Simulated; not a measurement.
A series of calculations on PbBrF and related structures

## 1. Relaxation

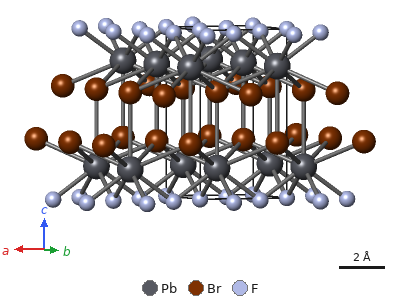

Starting structure of crystalline PbBrF (set up in P4/nmm). The picture is a ball-and-stick view of the cell of the calculation, repeated 2 × 2 × 1 with one cell outlined, seen from a free direction.

All numbers below come from an electronic-structure code, DFT PBE+D3(BJ), scalar-relativistic, plane waves, PAW.

Input file:
```yaml
crystal:
  lattice:
    - [4.18, 0.0, 0.0]
    - [0.0, 4.18, 0.0]
    - [0.0, 0.0, 7.59]
  atoms:
    - { symbol: Pb, position: [0.0, 0.5, 0.195] }
    - { symbol: Pb, position: [0.5, 0.0, 0.805] }
    - { symbol: Br, position: [0.0, 0.5, 0.65] }
    - { symbol: Br, position: [0.5, 0.0, 0.35] }
    - { symbol: F, position: [0.5, 0.5, 0.0] }
    - { symbol: F, position: [0.0, 0.0, 0.0] }
basis:
  ecutwfc: 420
kpoints:
  mp_grid: { grid: [6, 6, 4] }
hamiltonian:
  xc: pbe
  dispersion: d3bj
scf:
  occupations: { method: gaussian, width: 0.02 }
output:
  forces: true
  stress: true
  eigenvalues: true
  write_density: true
  write_potential: true
  elf: true
  volumetric_format: npy
relax:
  adjacent_minimum: "off"
  f_tol: 0.005
  max_steps: 80
  cell: { stress_tol: 0.05 }
```

Run as
```bash
dft run input.yaml --threads 4 --pin off --max-ram 9216MiB --backend cpu --events-out ev --progress --plain --runs-dir out
```

Where does the relaxation end?

Over 2 accepted moves (3 points after the start) the energy falls by 0.8 meV per atom. The largest force component goes from 0.11 to 0.0014 eV/Å. Pressure: 0.51 GPa at the start and 0.00 GPa at the end. At 1 point the geometry stayed and the basis and grid were re-selected for the new cell (energy shift of 0.2 meV per atom at most each time). The largest moves relative to the cell, 0.028 Å, are those of Br3 and Br4. Br3 goes along −c. By element the largest moves are Br 0.028 Å, Pb 0.002 Å. F stays in place. The drawn cell changes as follows: a = b 4.180 → 4.188 Å (+0.2 %), c 7.590 → 7.619 Å (+0.4 %); the volume changes by +0.8 %. Near-neighbour distances that change, for instance: Pb1–Br4 3.181 → 3.199 Å, Pb1–Br3 3.453 → 3.441 Å, Pb1–F5 2.561 → 2.566 Å. The space group stays P4/nmm (No. 129). Cost: 7.3 s on 4 threads of Intel(R) Xeon(R) Platinum 8375C CPU @ 2.90GHz (Ice Lake), on a shared host, peak memory 0.56 GiB.

## 2. Relaxation

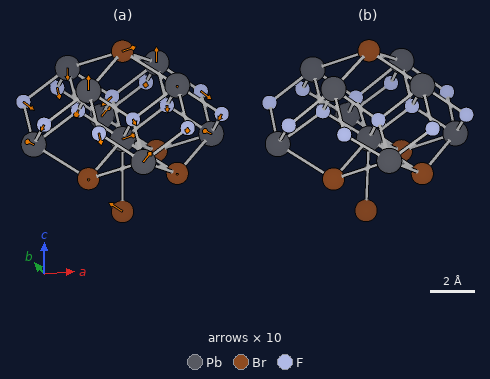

The structure of a defect cell of composition Pb8Br7F8 (cell charge +1) before (left) and after (right) a relaxation, at one scale. The orange arrows give the displacements, 10 times their true length.

Style: ball-and-stick. Shown: the atoms within 5.0 Å of the atom that moves most (axes of the conventional cell (2 times the calculation's cell)), slightly off an axis. Lengths and directions refer to the drawn axes.

Case: Br vacancy, atoms relaxed.

All numbers below come from DFT PBE+D3(BJ), scalar-relativistic, plane waves, PAW.

The input:
```yaml
crystal:
  lattice:
    - [0.0, 8.3759819923, 0.0]
    - [-8.3759819923, 0.0, 0.0]
    - [4.1879909961, -4.1879909961, 7.61856748]
  atoms:
    - { symbol: Pb, position: [0.347358111, 0.597358111, 0.194716222] }
    - { symbol: Pb, position: [0.847358111, 0.597358111, 0.194716222] }
    - { symbol: Pb, position: [0.347358111, 0.097358111, 0.194716222] }
    - { symbol: Pb, position: [0.847358111, 0.097358111, 0.194716222] }
    - { symbol: Pb, position: [0.402641889, 0.652641889, 0.805283778] }
    - { symbol: Pb, position: [0.902641889, 0.652641889, 0.805283778] }
    - { symbol: Pb, position: [0.402641889, 0.152641889, 0.805283778] }
    - { symbol: Pb, position: [0.902641889, 0.152641889, 0.805283778] }
    - { symbol: Br, position: [0.0731819566, 0.8231819566, 0.6463639131] }
    - { symbol: Br, position: [0.5731819566, 0.3231819566, 0.6463639131] }
    - { symbol: Br, position: [0.0731819566, 0.3231819566, 0.6463639131] }
    - { symbol: Br, position: [0.1768180434, 0.4268180434, 0.3536360869] }
    - { symbol: Br, position: [0.6768180434, 0.4268180434, 0.3536360869] }
    - { symbol: Br, position: [0.1768180434, 0.9268180434, 0.3536360869] }
    - { symbol: Br, position: [0.6768180434, 0.9268180434, 0.3536360869] }
    - { symbol: F, position: [0.25, 0.25, 0.0] }
    - { symbol: F, position: [0.75, 0.25, 0.0] }
    - { symbol: F, position: [0.25, 0.75, 0.0] }
    - { symbol: F, position: [0.75, 0.75, 0.0] }
    - { symbol: F, position: [0.5, 0.0, 0.0] }
    - { symbol: F, position: [0.0, 0.0, 0.0] }
    - { symbol: F, position: [0.5, 0.5, 0.0] }
    - { symbol: F, position: [0.0, 0.5, 0.0] }
total_charge: 1
basis:
  ecutwfc: 420
kpoints:
  mp_grid: { grid: [4, 4, 4] }
hamiltonian:
  xc: pbe
  dispersion: d3bj
scf:
  occupations: { method: gaussian, width: 0.05 }
output:
  forces: true
  stress: true
  eigenvalues: true
  write_density: true
  write_potential: true
  elf: true
  volumetric_format: npy
relax:
  adjacent_minimum: "off"
  f_tol: 0.02
  max_steps: 50
```

Command:
```bash
dft run input.yaml --threads 4 --pin off --max-ram 9216MiB --backend cpu --events-out ev --progress --plain --runs-dir out
```

### Summarise the run.

The largest moves, 0.086 Å, are those of 8 atoms (Pb5, Pb6, Pb7, Pb8 and others). Pb5 goes along [3 −3 1]. Largest moves by element: Pb 0.086 Å, Br 0.086 Å, F 0.072 Å. The lattice vectors keep their values. Some distances before and after: Pb2–F17 2.566 → 2.686 Å, Pb4–Br15 3.199 → 3.311 Å, Pb5–F18 2.566 → 2.480 Å, Pb2–F22 2.566 → 2.650 Å. Bond angles that change, for instance: Pb1–Br15–Pb4 135.5° → 133.1°. Over 4 accepted moves (6 points after the start) the energy falls by 0.211 eV per cell of the calculation. The largest force component goes from 0.38 to 0.014 eV/Å. The line search rejected the trial steps at points 1, 5 of the run, counted from 0. The run took 2.3 min on 4 threads of Intel(R) Xeon(R) Platinum 8375C CPU @ 2.90GHz (Ice Lake), on a shared host, peak memory 2 GiB.

Limits of the set-up: the periodic images lie only 8.4 Å apart, so the values are limited by the cell's size; the cell is charged, on a uniform background, and energies carry no finite-size correction.

## 3. Path

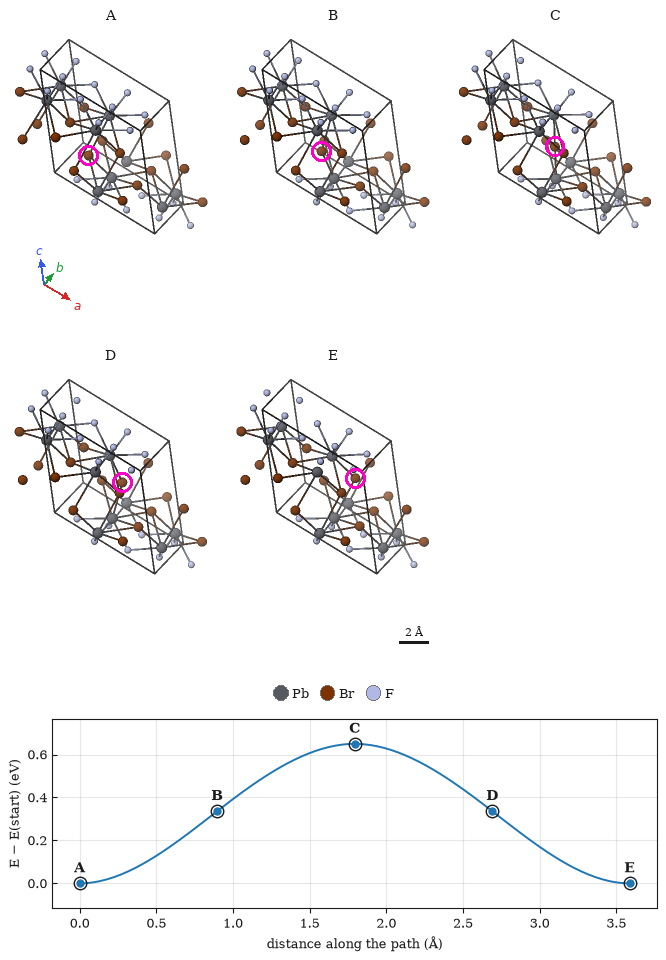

A nudged-elastic-band calculation for a defect cell of composition Pb8Br7F8 (cell charge +1) with a Br vacancy (23 atoms in the cell). Images are numbered from 0 (start) to 4 (end). Frames A to E are images 0, 1, 2, 3, 4. A ball-and-stick model of the reduced simulation cell (origin moved), seen slightly off an axis. The moving atom is ringed, with any periodic copies. Lengths and directions refer to the drawn axes. Bonds to atoms that aren't drawn are left out.

These are results of DFT PBE+D3(BJ), scalar-relativistic, plane waves, PAW, not measurements. Settings: plane-wave cutoff 420 eV; k-point mesh 4 × 4 × 4; Gaussian smearing 0.05 eV; 3 movable images; no climbing image; force threshold 0.05 eV/Å; iteration limit 60.

Read off the barrier and say what moves.

It is a vacancy jump: a nearby atom moves into the empty site and leaves its own site empty. A Br atom travels furthest, 3.54 Å from end to end, along [3 3 2], on a straight line. At the highest image its nearest neighbour (Pb) is 2.89 Å away, against 3.15 Å at the start, and the surrounding atoms stand up to 0.16 Å off the mean of their end positions. The two ends have the same energy, and the highest point, image 2, lies 0.65 eV above the start. The band converged in 4 iterations. The largest component of the band force went from 0.49 to 0.027 eV/Å. No image climbed, so the highest image needn't lie on the saddle point, and the true maximum along this path can be higher.

Limits of the set-up: the periodic images lie only 8.4 Å apart, so the values are limited by the cell's size; the cell is charged, on a uniform background, and energies carry no finite-size correction.
